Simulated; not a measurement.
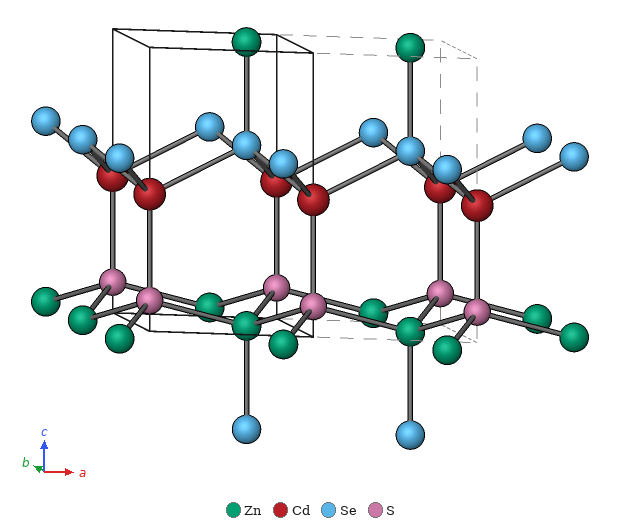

ZnCdSeS (space group P3m1, No. 156): the input geometry of an electronic-structure calculation (not necessarily at equilibrium).

Bonds are taken as Cd–S below 2.9 Å, Cd–Se below 2.9 Å, S–Zn below 2.8 Å and Se–Zn below 2.8 Å. The graph is simplified in the usual way: terminal and isolated atoms are pruned, two-connected atoms become edges.

Question: What kind of net remains, and which atoms are its nodes?

Answer: A uninodal 4-connected, three-periodic net: Zn, Cd, Se and S are 4-connected nodes.

Question: Which named net is it?

Answer: It is the lon net, known from lonsdaleite, wurtzite and tridymite.

Question: Is the net interpenetrated?

Answer: It is a single net, without interpenetration.

Question: How many nodes does the smallest cycle have?

Answer: Six.

The PBEsol single point behind this (16 atoms in its input) needed 3.2 s of wall time on 4 threads (processor not recorded). The program was a development build.
